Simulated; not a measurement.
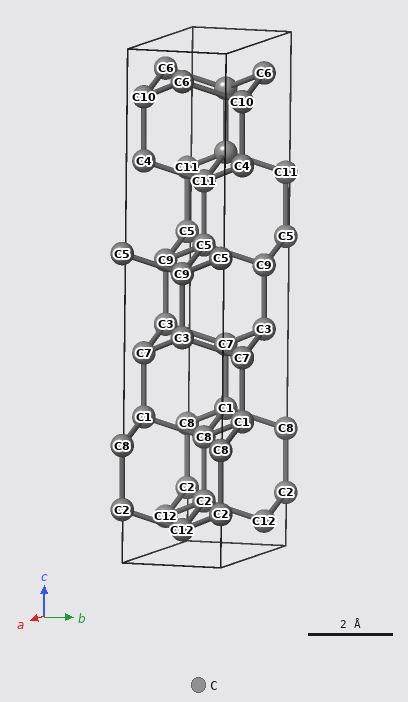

**Figure 1.** The structure as given in the input (ball-and-stick view of the cell 2 times as large as that of the calculation, set on its symmetry axes, seen slightly off an axis; atoms are numbered from 1 in the order of the input). An atom can appear more than once, as a periodic image.

# Mending a single-point calculation on C

System: C (C2/m, 12 atoms in the cell, total charge +10).
Method of run A: DFT, PBE, plane waves, PAW, no spin polarisation.

The structure derives from an entry of the Crystallography Open Database. Some settings of this run were made unusual or wrong on purpose. Text and figures count atoms from 1; the logs count them from 0 in places.

**Input, run A**
```yaml
crystal:
  lattice:
    - [1.7857375322, -1.7857375322, 0.0]
    - [1.7857375322, 0.0, -1.7857375322]
    - [10.4169213203, 5.505964533, 5.505964533]
  atoms:
    - { symbol: C, position: [0.4183631933, 0.4183631933, 0.2708666667] }
    - { symbol: C, position: [-0.09552014, -0.09552014, 0.1042] }
    - { symbol: C, position: [-0.0677534733, -0.0677534733, 0.4375333333] }
    - { symbol: C, position: [-0.0399868067, -0.0399868067, 0.7708666667] }
    - { symbol: C, position: [0.44612986, 0.44612986, 0.6042] }
    - { symbol: C, position: [-0.5261034733, -0.5261034733, 0.9375333333] }
    - { symbol: C, position: [0.3037756933, 0.3037756933, 0.3958666667] }
    - { symbol: C, position: [0.78989236, 0.78989236, 0.2292] }
    - { symbol: C, position: [-0.1823409733, -0.1823409733, 0.5625333333] }
    - { symbol: C, position: [-0.1545743067, -0.1545743067, 0.8958666667] }
    - { symbol: C, position: [-0.66845764, -0.66845764, 0.7292] }
    - { symbol: C, position: [0.2760090267, 0.2760090267, 0.0625333333] }
basis:
  ecutwfc: 420
kpoints:
  mp_grid: { grid: [10, 10, 2] }
hamiltonian:
  xc: pbe
scf:
  occupations: { method: gaussian, width: 0.05 }
  max_iter: 80
output:
  forces: true
  eigenvalues: true
  stress: true
total_charge: 10
```

Launched with:
```bash
dft run input.yaml --threads 2 --pin off --max-ram 5120MiB --backend cpu --events-out ev --progress --plain --runs-dir out
```

Hardware: 2 threads of AMD EPYC (Zen 3), 24 GiB of memory available, shared host.

**Output, shortened to warnings, some set-up lines, iterations and results (run A)**
```
Basis set: ecut = 420 eV, 1345 PW (Γ), exchange–correlation on 36×36×180 points (8 copies of the dense FFT grid, shifted against one another)
Symmetry: 4 space group operations
k-points: 62 of 200
Initial density: superposition of atomic densities (neutral atoms scaled as one to the charged cell's electrons: chi_scale 0, normalization atom), corrected by the library's trained network
[...]
SCF iter   1: F=—  HF=-3109.383608 eV  |F-HF|=—  |Δ(HF+E_count)|=         —  Δρ=2.38e-2  dr2=6.03e-1  ethr=1.77e-3  ⟨swp⟩=5.9  Hψ=9249  notcnv=0  defer=45
SCF iter   2: F=—  HF=-3110.031915 eV  |F-HF|=—  |Δ(HF+E_count)|=   6.48e-1  Δρ=1.48e-2  dr2=4.56e-1  ethr=1.59e-3  ⟨swp⟩=2.0  Hψ=2847  notcnv=0  defer=304
SCF iter   3: F=—  HF=-3110.254050 eV  |F-HF|=—  |Δ(HF+E_count)|=   2.22e-1  Δρ=2.47e-3  dr2=2.31e-2  ethr=1.20e-3  ⟨swp⟩=2.4  Hψ=2342  notcnv=0  defer=313
SCF iter   4: F=—  HF=-3110.254296 eV  |F-HF|=—  |Δ(HF+E_count)|=   2.46e-4  Δρ=6.90e-4  dr2=8.28e-4  ethr=6.09e-5  ⟨swp⟩=1.6  Hψ=1771  notcnv=0  defer=313
SCF iter   5: F=—  HF=-3110.254158 eV  |F-HF|=—  |Δ(HF+E_count)|=   1.38e-4  Δρ=2.03e-4  dr2=3.16e-5  ethr=2.18e-6  ⟨swp⟩=2.1  Hψ=2323  notcnv=0  defer=313
SCF iter   6: F=—  HF=-3110.254185 eV  |F-HF|=—  |Δ(HF+E_count)|=   2.69e-5  Δρ=3.57e-5  dr2=6.39e-7  ethr=8.32e-8  ⟨swp⟩=2.6  Hψ=2794  notcnv=0  defer=313
SCF iter   7: F=-3110.254185 eV  HF=-3110.254185 eV  |F-HF|=2.08e-8  |Δ(HF+E_count)|=   2.40e-7  Δρ=8.91e-6  dr2=5.10e-8  ethr=2.63e-10  ⟨swp⟩=12.4  Hψ=10223  notcnv=0
SCF 1 converged in 7 iterations: F = -3110.254185 eV  dr2 = 5.10e-8
SCF converged after 7 iterations
Free energy (F): -3110.254185 eV
Harris-Foulkes:  -3110.254185 eV  (|F-HF|=2.08e-8)
Internal energy: -3110.248769 eV  (E = F + TS)
E sigma→0 (E₀):  -3110.251477 eV
Entropy (-TS):   -0.005416 eV (-0.451 meV/atom)
Fermi energy:    8.529932 eV
--- Per-component energies (eV) ---
  E_band       = 96.498820
  E_kinetic    = 800.869240
  E_local      = -594.997003  (includes V_loc(G=0)·N_el)
  E_nonlocal   = 284.045719
  E_hartree    = 105.075636
  E_xc         = -449.347478
  E_vxc        = -549.305110  (∫ρ·V_xc dr)
  E_paw        = -1169.425684  (= ΣΔE_a)
  E_vpaw       = -54.266075  (= ΣTr[D̂ρ^β])
  E_aug_tail   = 0.000053  (compensation charges beyond the density's cutoff)
  E_ewald      = -2086.469253
  E_smearing   = -0.005416  (= −TS)
  E_closure    = 0.000000  (closes the sum)
  E_deformation_potential = 214.801204  (in the stress; not in F)
  Σ components = -3110.254185   (vs F -3110.254185, Δ=0.00e0)
--- Forces (eV/Å), atoms counted from 1 ---
  atom   1  C      0.03033142     0.06272739     0.06272739
  atom   2  C      0.51481360    -0.48381874    -0.48381874
  atom   3  C      0.10850520    -0.02131612    -0.02131612
  atom   4  C      0.21786765     0.06311905     0.06311905
  atom   5  C      0.07256697    -0.03134589    -0.03134589
  atom   6  C      0.50622519    -0.35960839    -0.35960839
  atom   7  C     -0.07256697     0.03134589     0.03134589
  atom   8  C     -0.21786765    -0.06311905    -0.06311905
  atom   9  C     -0.10850520     0.02131612     0.02131612
  atom  10  C     -0.51481360     0.48381874     0.48381874
  atom  11  C     -0.03033142    -0.06272739    -0.06272739
  atom  12  C     -0.50622519     0.35960839     0.35960839
  max |Σ_I F_I| component: 5.55e-17 eV/Å
--- Stress (GPa, compression-positive) ---
      135.363115      -0.162856      -0.162856
       -0.162856     137.382841      -3.559858
       -0.162856      -3.559858     137.382841
  P = ⅓ Tr σ = 136.7096 GPa (1367.096 kbar)
```

What should be changed in this input?

Answer. The input was spoiled on purpose: a charge that the system can't hold (`total_charge`). So large a charge makes the cell unphysical, and its energy depends on the uniform background. The program still converged; that alone doesn't make its numbers results for the intended system. The cell is charged and computed with a neutralising background, so its energy and pressure depend on the cell and aren't those of a real crystal.

A run of the same system that converges differs from this input as follows (lines with − go, lines with + come):
```diff
-  max_iter: 80
-total_charge: 10
```

**Output, shortened to warnings, some set-up lines, iterations and results (run B)**
```
Basis set: ecut = 420 eV, 1345 PW (Γ), exchange–correlation on 36×36×180 points (8 copies of the dense FFT grid, shifted against one another)
Symmetry: 4 space group operations
k-points: 62 of 200
Initial density: superposition of atomic densities (neutral atoms: chi_scale 0, normalization atom), corrected by the library's trained network
[...]
SCF iter   1: F=—  HF=-3009.170659 eV  |F-HF|=—  |Δ(HF+E_count)|=         —  Δρ=2.39e-3  dr2=2.95e-3  ethr=1.77e-3  ⟨swp⟩=6.0  Hψ=10256  notcnv=0  defer=68
SCF iter   2: F=—  HF=-3009.170632 eV  |F-HF|=—  |Δ(HF+E_count)|=   2.70e-5  Δρ=1.07e-3  dr2=2.80e-4  ethr=6.14e-6  ⟨swp⟩=2.0  Hψ=4141  notcnv=0  defer=154
SCF iter   3: F=—  HF=-3009.170905 eV  |F-HF|=—  |Δ(HF+E_count)|=   2.73e-4  Δρ=3.39e-4  dr2=2.61e-5  ethr=5.82e-7  ⟨swp⟩=2.1  Hψ=3032  notcnv=0  defer=25
SCF iter   4: F=—  HF=-3009.170978 eV  |F-HF|=—  |Δ(HF+E_count)|=   7.31e-5  Δρ=7.69e-5  dr2=9.90e-7  ethr=5.44e-8  ⟨swp⟩=2.0  Hψ=3274  notcnv=0  defer=25
SCF iter   5: F=-3009.170981 eV  HF=-3009.170981 eV  |F-HF|=8.32e-9  |Δ(HF+E_count)|=   2.37e-6  Δρ=1.06e-5  dr2=5.54e-8  ethr=2.06e-9  ⟨swp⟩=2.0  Hψ=3334  notcnv=0  defer=25
SCF iter   6: F=-3009.170981 eV  HF=-3009.170981 eV  |F-HF|=2.71e-9  |Δ(HF+E_count)|=   3.50e-8  Δρ=2.36e-6  dr2=5.49e-9  ethr=1.15e-10  ⟨swp⟩=6.5  Hψ=8398  notcnv=0
SCF 1 converged in 6 iterations: F = -3009.170981 eV  dr2 = 5.49e-9
SCF converged after 6 iterations
Free energy (F): -3009.170981 eV
Harris-Foulkes:  -3009.170981 eV  (|F-HF|=2.71e-9)
Internal energy: -3009.170981 eV  (E = F + TS)
E sigma→0 (E₀):  -3009.170981 eV
Fermi energy:    15.089902 eV
--- Per-component energies (eV) ---
  E_band       = 206.919892
  E_kinetic    = 1104.974764
  E_local      = -732.692009  (includes V_loc(G=0)·N_el)
  E_nonlocal   = 319.569714
  E_hartree    = 159.820496
  E_xc         = -583.959696
  E_vxc        = -724.926679  (∫ρ·V_xc dr)
  E_paw        = -1190.415103  (= ΣΔE_a)
  E_vpaw       = -79.646922  (= ΣTr[D̂ρ^β])
  E_aug_tail   = 0.000106  (compensation charges beyond the density's cutoff)
  E_ewald      = -2086.469253
  E_smearing   = -0.000000  (= −TS)
  E_closure    = 0.000000  (closes the sum)
  Σ components = -3009.170981   (vs F -3009.170981, Δ=0.00e0)
--- Forces (eV/Å), atoms counted from 1 ---
  atom   1  C     -0.00977895     0.00329062     0.00329062
  atom   2  C     -0.06968631     0.11572832     0.11572832
  atom   3  C     -0.00369745     0.00113737     0.00113737
  atom   4  C     -0.24520303     0.08137013     0.08137013
  atom   5  C     -0.02389938     0.00934484     0.00934484
  atom   6  C     -2.18763213     1.06793556     1.06793556
  atom   7  C      0.02389938    -0.00934484    -0.00934484
  atom   8  C      0.24520303    -0.08137013    -0.08137013
  atom   9  C      0.00369745    -0.00113737    -0.00113737
  atom  10  C      0.06968631    -0.11572832    -0.11572832
  atom  11  C      0.00977895    -0.00329062    -0.00329062
  atom  12  C      2.18763213    -1.06793556    -1.06793556
  max |Σ_I F_I| component: 4.44e-16 eV/Å
--- Stress (GPa, compression-positive) ---
       10.736127       4.390938       4.390938
        4.390940      -5.348671      -6.730472
        4.390940      -6.730472      -5.348671
  P = ⅓ Tr σ = 0.0129 GPa (0.129 kbar)
```

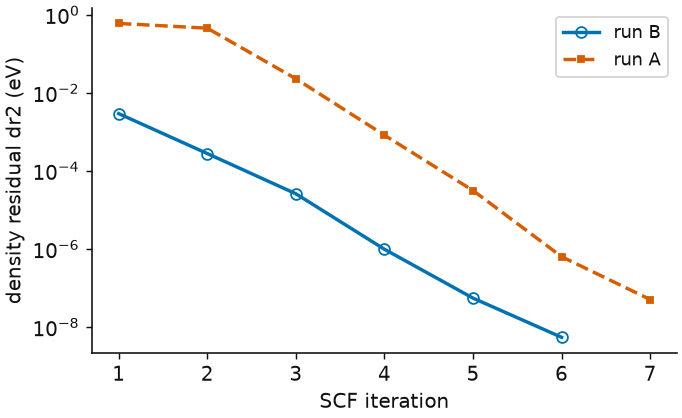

**Figure 2.** Convergence of the two runs: density residual dr2 against the SCF iteration. Run B takes 6 iterations in all, and run A takes 7.

**The two runs side by side**

| quantity | run A | run B |
| --- | --- | --- |
| outcome | converged | converged |
| free energy per atom (eV) | −259.1878 | −250.7642 |
| energy per atom, smearing taken to zero (eV) | −259.1876 | −250.7642 |
| gap on the mesh (eV) | 0.00 | 3.22 |
| pressure (GPa) | 136.71 | 0.01 |
| largest force (eV/Å) | 0.856 | 2.658 |
| SCF iterations | 7 | 6 |
| irreducible k-points | 62 | 62 |
| plane waves at Γ | 1345 | 1345 |
| wall time (shared host) | 2.9 s | 2.9 s |

The total energies belong to different systems, so their difference says nothing on which is more stable or more accurate. A gap of 3.22 eV opens on the mesh, where run A has none. The pressure goes from 136.71 to 0.01 GPa. The largest force goes from 0.856 to 2.658 eV/Å. A charged cell is computed with a uniform neutralising background, so its energy and pressure depend on the cell and aren't those of a real crystal. The SCF takes 6 iterations against 7.
